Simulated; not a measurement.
**Run report: YHg, geometry relaxation**

The run: geometry relaxation of YHg (2 atoms in the cell). Method and program: DFT PBEsol, scalar-relativistic, plane waves, PAW, no spin polarisation.

The structure derives from an entry of the Crystallography Open Database. Figures and captions count atoms from 1; the log counts them from 0 in places.

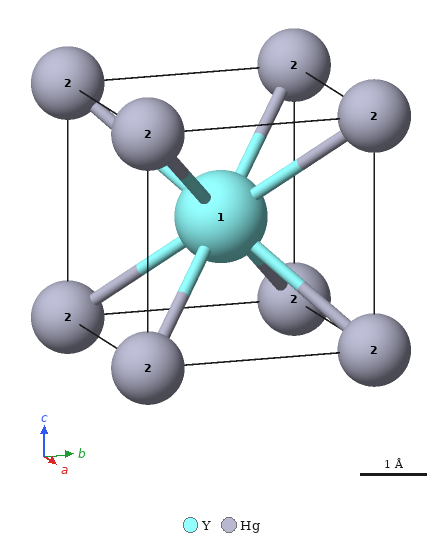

Fig. 1: The starting structure (ball-and-stick view of the cell of the calculation, seen slightly off an axis; atoms are numbered from 1 in the order of the input). An atom can appear more than once, as a periodic image. Near neighbours in the periodic cell (some may lie outside the picture): Y has 8 Hg at 3.19 Å; Hg has 8 Y at 3.19 Å.

Results in brief:

- outcome: converged
- space group (tolerance 0.01 Å): Pm-3m (221)
- electrons treated: 31
- free energy: −17464.3127 eV
- Fermi energy: 13.965 eV
- gap on the k-point mesh: none (metallic)
- pressure: −0.01 GPa
- final volume: 49.27 Å³
- largest force (length of the vector) at the end: under 0.001 eV/Å
- final cell: a = 3.666 Å, b = 3.666 Å, c = 3.666 Å, α = 90.00°, β = 90.00°, γ = 90.00°
- hardware: 1 thread of Arm Neoverse V1, 24 GiB of memory available, shared host
- wall time: 21 s
- peak memory: 0.37 GiB

Notes:

Spin–orbit coupling is left out, which matters for Hg.

Input file:
```yaml
crystal:
  lattice:
    - [3.68, 0.0, 0.0]
    - [0.0, 3.68, 0.0]
    - [0.0, 0.0, 3.68]
  atoms:
    - { symbol: "Y", position: [0.5, 0.5, 0.5] }
    - { symbol: Hg, position: [0.0, 0.0, 0.0] }
basis:
  ecutwfc: 420
kpoints:
  mp_grid: { grid: [12, 12, 12] }
hamiltonian:
  xc: pbesol
scf:
  occupations: { method: gaussian, width: 0.1 }
output:
  forces: true
  stress: true
  eigenvalues: true
  write_density: true
  write_potential: true
  elf: true
  volumetric_format: npy
relax:
  adjacent_minimum: "off"
  f_tol: 0.005
  max_steps: 80
  cell: { stress_tol: 0.05 }
```

Command:
```bash
dft run input.yaml --threads 1 --pin off --max-ram 2560MiB --backend cpu --events-out ev --progress --plain --runs-dir out
```

What the program printed:
```
Engine: dft, aarch64-unknown-linux-gnu
Pseudopotentials: kind: paw
Pseudopotential: Y, paw, valence charge 11, recommended cutoff 420 eV (normal), Y.paw
Pseudopotential: Hg, paw, valence charge 20, recommended cutoff 420 eV (normal), Hg.paw
Functional definition: PBEsol
  exchange = pbesol_x
  correlation = pbesol_c
Crystal: 2 atoms, lattice volume = 49.836 Å³
Basis set: ecut = 420 eV, 949 PW (Γ), exchange–correlation on 50×50×50 points (8 copies of the dense FFT grid, shifted against one another)
Bands: 20, of which v1, the nominal top of the filled ones, is band 16 counted from 1 (15 counted from 0)
Symmetry: 48 space group operations
Space group: Pm-3m (ITA 221), of the structure as read, at distance tolerance 3.7e-5 Å
k-points: 84 of 1728
Non-local potential: Y, projectors of the file, l = 0: 3, l = 1: 2, l = 2: 2, l = 3: 1
Non-local potential: Hg, projectors of the file, l = 0: 3, l = 1: 2, l = 2: 2, l = 3: 1
PAW form: soft (Blöchl's): semilocal exchange-correlation on the pseudo side does not see the compensation charge
PAW frozen core: Y, regenerated for the run's functional, and the local potential with it (the file was generated under x = pbe(κ = 0.804, μ = 0.2195149727645171), c = pbe(β = 0.06672455060314922))
PAW frozen core: Hg, regenerated for the run's functional, and the local potential with it (the file was generated under x = pbe(κ = 0.804, μ = 0.2195149727645171), c = pbe(β = 0.06672455060314922))
PAW one-centre angular grid: Y, 590 points (default); XC on 64 Gauss nodes
PAW one-centre angular grid: Hg, 590 points (default); XC on 64 Gauss nodes
Initial density: superposition of atomic densities (neutral atoms: chi_scale 0, normalization atom), corrected by the library's trained network
Initial wavefunctions: pseudopotential atomic-orbital guess
Functional: x = pbesol(κ = 0.804, μ = 0.12345679012345678), c = pbesol(β = 0.046)
SCF iter   1: F=—  HF=-17464.312426 eV  |F-HF|=—  |Δ(HF+E_count)|=         —  Δρ=3.59e-3  dr2=6.43e-3  ethr=1.77e-3  ⟨swp⟩=5.3  Hψ=6746  notcnv=0
preconditioner: auto → Kerker (q_TF=auto, 2.521 Å⁻¹)  [metal: Δε(μ)=0.015 eV  Ē_g=13.151 eV  σ=0.100 eV  W_gap=0.08  n_scr=18 (ndim 8)  ℏωp=24.1 eV  f_vac=0.000  D(μ)=2.02/eV (n_scr^D=18)]
SCF iter   2: F=—  HF=-17464.311770 eV  |F-HF|=—  |Δ(HF+E_count)|=   6.56e-4  Δρ=1.75e-3  dr2=1.62e-3  ethr=2.08e-5  ⟨swp⟩=2.1  Hψ=2823  notcnv=0
SCF iter   3: F=—  HF=-17464.311189 eV  |F-HF|=—  |Δ(HF+E_count)|=   5.81e-4  Δρ=4.60e-4  dr2=1.37e-4  ethr=5.24e-6  ⟨swp⟩=2.4  Hψ=2415  notcnv=0
SCF iter   4: F=—  HF=-17464.311149 eV  |F-HF|=—  |Δ(HF+E_count)|=   4.03e-5  Δρ=8.70e-5  dr2=2.55e-6  ethr=4.41e-7  ⟨swp⟩=2.2  Hψ=2499  notcnv=0
SCF iter   5: F=—  HF=-17464.311155 eV  |F-HF|=—  |Δ(HF+E_count)|=   5.82e-6  Δρ=1.70e-5  dr2=1.39e-7  ethr=8.21e-9  ⟨swp⟩=2.2  Hψ=2334  notcnv=0
SCF iter   6: F=-17464.311155 eV  HF=-17464.311155 eV  |F-HF|=1.93e-10  |Δ(HF+E_count)|=   1.64e-9  Δρ=3.49e-6  dr2=4.17e-9  ethr=3.23e-10  ⟨swp⟩=7.3  Hψ=9112  notcnv=0
SCF 1 converged in 6 iterations: F = -17464.311155 eV  dr2 = 4.17e-9
  greatest PAW one-centre occupation: 1.000 electrons in one spin orbital (limit 2), on the Hg atom at site 1 (counted from 0), in its partial waves of l = 0
relax step   1: F+E_penalty+E_count = -17464.31115486 eV  Δ(F+E_penalty+E_count) = +0.000e0 eV  max|allowed force component| = 1.052e-29 eV/Å  Δτ_max = 0.0000 Å  P = -0.840 GPa  Ω = 49.836 Å³  (6 SCF iters, dr2 threshold 1.00e-7 eV, accepted)
Crystal: 2 atoms, lattice volume = 48.883 Å³
Initial density: handed on by an earlier stage of this run
Initial wavefunctions: those handed on with the density
iter 1 solved again at ethr=1.55e-5 eV; its pass at ethr=3.10e-3 eV (dr2=4.79e-3 eV) is discarded
SCF iter   1: F=—  HF=-17464.313613 eV  |F-HF|=—  |Δ(HF+E_count)|=         —  Δρ=2.08e-3  dr2=4.80e-3  ethr=1.55e-5  ⟨swp⟩=1.2  Hψ=8372  notcnv=0
preconditioner: auto → Kerker (q_TF=auto, 2.529 Å⁻¹)  [metal: Δε(μ)=0.006 eV  Ē_g=13.214 eV  σ=0.100 eV  W_gap=0.03  n_scr=18 (ndim 8)  ℏωp=24.3 eV  f_vac=0.000  D(μ)=2.26/eV (n_scr^D=18)]
SCF iter   2: F=—  HF=-17464.312482 eV  |F-HF|=—  |Δ(HF+E_count)|=   1.13e-3  Δρ=9.43e-4  dr2=1.10e-3  ethr=1.55e-5  ⟨swp⟩=2.1  Hψ=2211  notcnv=0
SCF iter   3: F=—  HF=-17464.312149 eV  |F-HF|=—  |Δ(HF+E_count)|=   3.33e-4  Δρ=3.04e-4  dr2=5.83e-5  ethr=3.54e-6  ⟨swp⟩=2.0  Hψ=2262  notcnv=0
SCF iter   4: F=—  HF=-17464.312144 eV  |F-HF|=—  |Δ(HF+E_count)|=   4.35e-6  Δρ=3.97e-5  dr2=5.71e-7  ethr=1.88e-7  ⟨swp⟩=2.6  Hψ=2591  notcnv=0
SCF iter   5: F=-17464.312144 eV  HF=-17464.312144 eV  |F-HF|=1.95e-8  |Δ(HF+E_count)|=   4.47e-9  Δρ=9.81e-6  dr2=4.74e-8  ethr=6.45e-10  ⟨swp⟩=8.5  Hψ=10704  notcnv=0
SCF 2 converged in 5 iterations: F = -17464.312144 eV  dr2 = 4.74e-8
relax step   2: F+E_penalty+E_count = -17464.31214442 eV  Δ(F+E_penalty+E_count) = -9.896e-4 eV  max|allowed force component| = 9.039e-31 eV/Å  Δτ_max = 0.0000 Å  P = +0.578 GPa  Ω = 48.883 Å³  energy of the carried Pulay correction = +1.369e-4 eV  (5 SCF iters, dr2 threshold 2.00e-7 eV, accepted)
Crystal: 2 atoms, lattice volume = 49.267 Å³
iter 1 solved again at ethr=1.85e-6 eV; its pass at ethr=3.10e-3 eV (dr2=5.72e-4 eV) is discarded
SCF iter   1: F=—  HF=-17464.313005 eV  |F-HF|=—  |Δ(HF+E_count)|=         —  Δρ=8.42e-4  dr2=7.96e-4  ethr=1.85e-6  ⟨swp⟩=2.4  Hψ=8379  notcnv=0
preconditioner: auto → Kerker (q_TF=auto, 2.526 Å⁻¹)  [metal: Δε(μ)=0.010 eV  Ē_g=13.227 eV  σ=0.100 eV  W_gap=0.06  n_scr=18 (ndim 8)  ℏωp=24.2 eV  f_vac=0.000  D(μ)=2.07/eV (n_scr^D=18)]
SCF iter   2: F=—  HF=-17464.312822 eV  |F-HF|=—  |Δ(HF+E_count)|=   1.83e-4  Δρ=3.84e-4  dr2=1.83e-4  ethr=1.85e-6  ⟨swp⟩=2.1  Hψ=2207  notcnv=0
SCF iter   3: F=—  HF=-17464.312766 eV  |F-HF|=—  |Δ(HF+E_count)|=   5.54e-5  Δρ=1.21e-4  dr2=1.03e-5  ethr=5.90e-7  ⟨swp⟩=2.0  Hψ=2223  notcnv=0
SCF iter   4: F=-17464.312764 eV  HF=-17464.312764 eV  |F-HF|=3.20e-8  |Δ(HF+E_count)|=   2.67e-6  Δρ=1.91e-5  dr2=1.27e-7  ethr=6.45e-10  ⟨swp⟩=7.4  Hψ=11353  notcnv=0
SCF 3 converged in 4 iterations: F = -17464.312764 eV  dr2 = 1.27e-7
relax step   3: F+E_penalty+E_count = -17464.31276376 eV  Δ(F+E_penalty+E_count) = -6.193e-4 eV  max|allowed force component| = 1.019e-30 eV/Å  Δτ_max = 0.0000 Å  P = -0.011 GPa  Ω = 49.267 Å³  energy of the carried Pulay correction = +8.145e-5 eV  (4 SCF iters, dr2 threshold 2.00e-7 eV, accepted)
Initial wavefunctions: pseudopotential atomic-orbital guess (no wavefunctions were taken with the density)
iter 1 solved again at ethr=5.00e-9 eV; its pass at ethr=3.10e-3 eV (dr2=1.55e-6 eV) is discarded
SCF iter   1: F=—  HF=-17464.312673 eV  |F-HF|=—  |Δ(HF+E_count)|=         —  Δρ=2.41e-5  dr2=1.24e-7  ethr=5.00e-9  ⟨swp⟩=4.1  Hψ=11790  notcnv=0
preconditioner: auto → Kerker (q_TF=auto, 2.526 Å⁻¹)  [metal: Δε(μ)=0.023 eV  Ē_g=13.209 eV  σ=0.100 eV  W_gap=0.13  n_scr=18 (ndim 8)  ℏωp=24.2 eV  f_vac=0.000  D(μ)=2.12/eV (n_scr^D=18)]
SCF iter   2: F=—  HF=-17464.312678 eV  |F-HF|=—  |Δ(HF+E_count)|=   4.90e-6  Δρ=1.39e-5  dr2=4.87e-8  ethr=4.01e-10  ⟨swp⟩=1.0  Hψ=1684  notcnv=0
SCF iter   3: F=—  HF=-17464.312678 eV  |F-HF|=—  |Δ(HF+E_count)|=   2.15e-9  Δρ=1.79e-6  dr2=2.42e-9  ethr=1.57e-10  ⟨swp⟩=1.6  Hψ=1841  notcnv=0
SCF iter   4: F=—  HF=-17464.312678 eV  |F-HF|=—  |Δ(HF+E_count)|=  3.86e-10  Δρ=4.19e-7  dr2=1.38e-10  ethr=7.80e-12  ⟨swp⟩=2.2  Hψ=2211  notcnv=0
SCF iter   5: F=-17464.312678 eV  HF=-17464.312678 eV  |F-HF|=7.28e-12  |Δ(HF+E_count)|=  2.91e-11  Δρ=1.39e-7  dr2=7.05e-12  ethr=1.00e-12  ⟨swp⟩=5.8  Hψ=6815  notcnv=0
SCF 4 converged in 5 iterations: F = -17464.312678 eV  dr2 = 7.05e-12
relax step   4: F+E_penalty+E_count = -17464.31267823 eV  Δ(F+E_penalty+E_count) = +8.553e-5 eV  max|allowed force component| = 1.003e-30 eV/Å  Δτ_max = 0.0000 Å  P = -0.010 GPa  Ω = 49.267 Å³  stress off target by 1.02e-2 GPa  SCF on the basis re-selected at this cell (its energy is not comparable with the rows above)  (5 SCF iters)
```

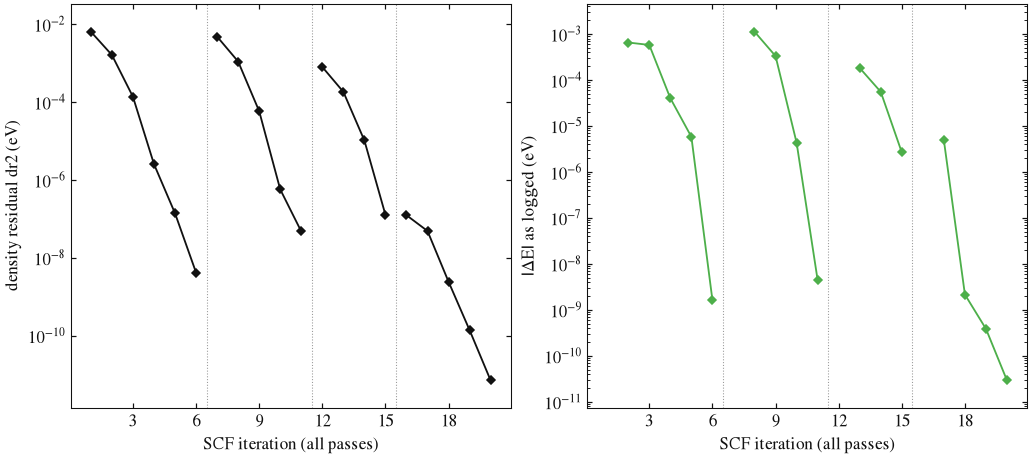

Fig. 2: Convergence of the self-consistent field: density residual dr2 and size of the energy change against the SCF iteration. The dotted lines part the SCF passes of the relaxation: geometry steps, rejected trials and re-solves on a re-selected basis. The passes take 6, 5, 4 and 5 iterations.

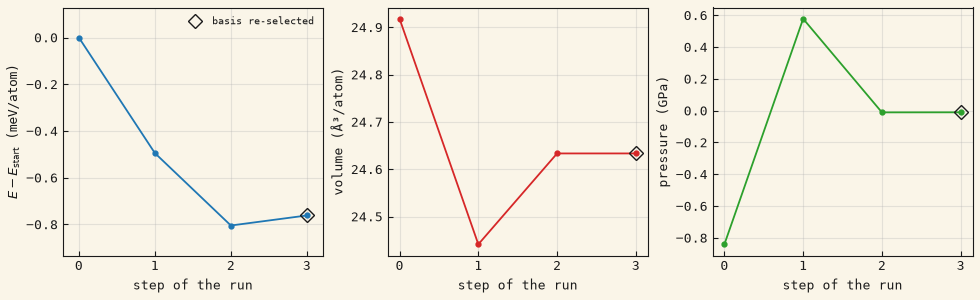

Fig. 3: Progress of the relaxation, step by step (the first geometry is step 0 here and step 1 in the log). After 2 geometry steps the energy has fallen by 0.8 meV per atom. All forces vanish by symmetry, so only the cell relaxes. The pressure goes from −0.84 to −0.01 GPa. The atoms keep their places relative to the cell (all moves are under 0.005 Å). Cell: a = b = c 3.680 → 3.666 Å (−0.4 %). Volume −1.1 %. Distances before and after: Y1–Hg2 3.187 → 3.175 Å. The space group stays Pm-3m (No. 221). A last SCF at the same geometry on a re-selected plane-wave basis shifts the energy by +0.0 meV per atom. (Atoms are counted from 1 in the order of the input.)

```
basis re-selected at this cell: Δ(F+E_penalty+E_count) = +8.553e-5 eV, ΔP = +0.000 GPa vs the last step (what re-selecting the basis moved, of the pressure what is left beyond the Pulay correction that the steps carried, after the strain that the cell walked since its last selection, with what the two solves' SCF thresholds leave and, on support functions, any second-order correction that the steps lacked; it is no measure of the basis error at this ecutwfc). This SCF's stress stands 1.02e-2 GPa from its target on what of the cell is left free (relax.cell.stress_tol is 5.00e-2 GPa) and its largest allowed force component is 1.00e-30 eV/Å (relax.f_tol is 5.00e-3 eV/Å): within both
SCF converged after 5 iterations
Free energy (F): -17464.312678 eV
Harris-Foulkes:  -17464.312678 eV  (|F-HF|=7.28e-12)
Internal energy: -17464.302089 eV  (E = F + TS)
E sigma→0 (E₀):  -17464.307384 eV
Entropy (-TS):   -0.010589 eV (-5.295 meV/atom)
Fermi energy:    13.964719 eV
--- Per-component energies (eV) ---
  E_band       = -493.534815
  E_kinetic    = 909.634293
  E_local      = -3305.953155  (includes V_loc(G=0)·N_el)
  E_nonlocal   = 124.158592
  E_hartree    = 1368.379689
  E_xc         = -392.633330
  E_vxc        = -462.495694  (∫ρ·V_xc dr)
  E_paw        = -12572.157406  (= ΣΔE_a)
  E_vpaw       = -495.639277  (= ΣTr[D̂ρ^β])
  E_aug_tail   = 0.000883  (compensation charges beyond the density's cutoff)
  E_ewald      = -3596.209080
  E_core_change = 0.477424  (= ΣΔE_core)
  E_smearing   = -0.010589  (= −TS)
  E_closure    = 0.000000  (closes the sum)
  Σ components = -17464.312678   (vs F -17464.312678, Δ=0.00e0)
--- Forces (eV/Å), atoms counted from 1 ---
  atom   1  Y      0.00000000    -0.00000000    -0.00000000
  atom   2  Hg     0.00000000    -0.00000000    -0.00000000
  max |Σ_I F_I| component: 2.20e-30 eV/Å
--- Stress (GPa, compression-positive) ---
       -0.010237       0.000000      -0.000000
        0.000000      -0.010237       0.000000
       -0.000000       0.000000      -0.010237
  P = ⅓ Tr σ = -0.0102 GPa (-0.102 kbar)
--- Band table (eV; the first three rows and the last of 84) ---
  k-point 0: bands = ["-101.5393", "-49.8893", "-49.8893", "-49.8893", "-29.0669", "-8.9752", "-8.9752", "-8.9752", "5.9127", "6.1781", "6.1781", "6.7847", "6.7847", "6.7847", "14.2224", "14.2224", "17.8410", "17.8410", "17.8410", "18.4411"]
  k-point 1: bands = ["-101.5393", "-49.8895", "-49.8893", "-49.8893", "-29.0657", "-8.9945", "-8.9740", "-8.9740", "6.0114", "6.1889", "6.2178", "6.7768", "6.7768", "6.7890", "14.1898", "14.2046", "17.2057", "17.2057", "17.8221", "17.9679"]
  k-point 2: bands = ["-101.5393", "-49.8900", "-49.8893", "-49.8893", "-29.0624", "-9.0466", "-8.9706", "-8.9706", "6.2185", "6.2209", "6.4106", "6.7556", "6.7556", "6.8010", "13.9353", "14.1553", "16.4581", "16.4581", "17.3068", "17.7707"]
  k-point 83: bands = ["-101.5392", "-49.8917", "-49.8917", "-49.8917", "-29.0161", "-9.1801", "-9.1801", "-9.1801", "6.4554", "6.4554", "6.4554", "7.2184", "7.2184", "11.9253", "11.9253", "11.9253", "12.0825", "18.9395", "18.9395", "19.4383"]
--- Relaxed structure (3 steps of the walk, 3 accepted, 1 SCFs on fresh bases) ---
  F+E_penalty+E_count = -17464.31267823 eV   max|allowed force component| = 1.003e-30 eV/Å   (the final SCF, on the basis selected at the relaxed cell)
  cell:  # Å, volume = 49.2669 Å³
    - [3.665937821221715, -7.0617431294198645e-34, -3.851859888774472e-34]
    - [-3.209883240645393e-34, 3.665937821221715, 0.0]
    - [-3.209883240645393e-34, 0.0, 3.665937821221715]
  atoms:
    - { symbol: Y, position: [0.5, 0.5, 0.5] }
    - { symbol: Hg, position: [-3.2709408022950454e-36, -1.2868893973670072e-85, 2.7257840019067532e-37] }
```

Trajectory as extended XYZ (Å, eV, eV/Å), 4 frames, from step=1 to step=4:
```
2
Lattice="3.6800 0.0000 0.0000 0.0000 3.6800 0.0000 0.0000 0.0000 3.6800" Properties=species:S:1:pos:R:3:forces:R:3 step=1 energy=-17464.31115 pressure_GPa=-0.84
Y     1.8400    1.8400    1.8400    0.0000   0.0000   0.0000
Hg    0.0000    0.0000    0.0000    0.0000   0.0000   0.0000
2
Lattice="3.6564 0.0000 0.0000 0.0000 3.6564 0.0000 0.0000 0.0000 3.6564" Properties=species:S:1:pos:R:3:forces:R:3 step=2 energy=-17464.31214 pressure_GPa=0.58
Y     1.8282    1.8282    1.8282    0.0000   0.0000   0.0000
Hg    0.0000    0.0000    0.0000    0.0000   0.0000   0.0000
2
Lattice="3.6659 0.0000 0.0000 0.0000 3.6659 0.0000 0.0000 0.0000 3.6659" Properties=species:S:1:pos:R:3:forces:R:3 step=3 energy=-17464.31276 pressure_GPa=-0.01
Y     1.8330    1.8330    1.8330    0.0000   0.0000   0.0000
Hg    0.0000    0.0000    0.0000    0.0000   0.0000   0.0000
2
Lattice="3.6659 0.0000 0.0000 0.0000 3.6659 0.0000 0.0000 0.0000 3.6659" Properties=species:S:1:pos:R:3:forces:R:3 step=4 energy=-17464.31268 pressure_GPa=-0.01
Y     1.8330    1.8330    1.8330    0.0000   0.0000   0.0000
Hg    0.0000    0.0000    0.0000    0.0000   0.0000   0.0000
```

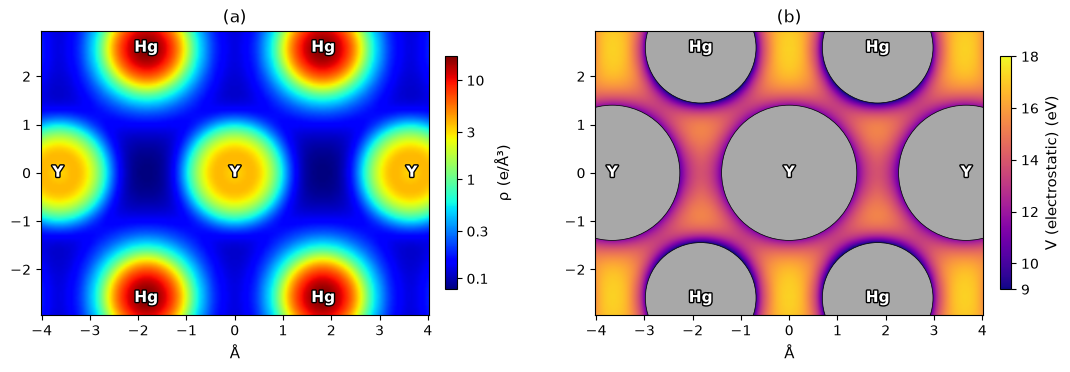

Fig. 4: (a) valence charge density (pseudo); (b) electrostatic potential energy of an electron on the (011̄) plane of the conventional cell. Grey discs, where drawn, cover atomic cores. Y–Hg (3.17 Å): ρ at the midpoint is about 0.17 e/Å³. Away from the nuclei the density in this plane falls to 0.08 e/Å³ at its lowest. Outside the cores the potential energy rises away from the atoms and is highest about 1.8 Å from the nearest atoms; outside the discs it spans about 8 eV, and its zero is arbitrary. The plotted fields are those of the smooth pseudo-waves, so they aren't physical inside the PAW spheres.
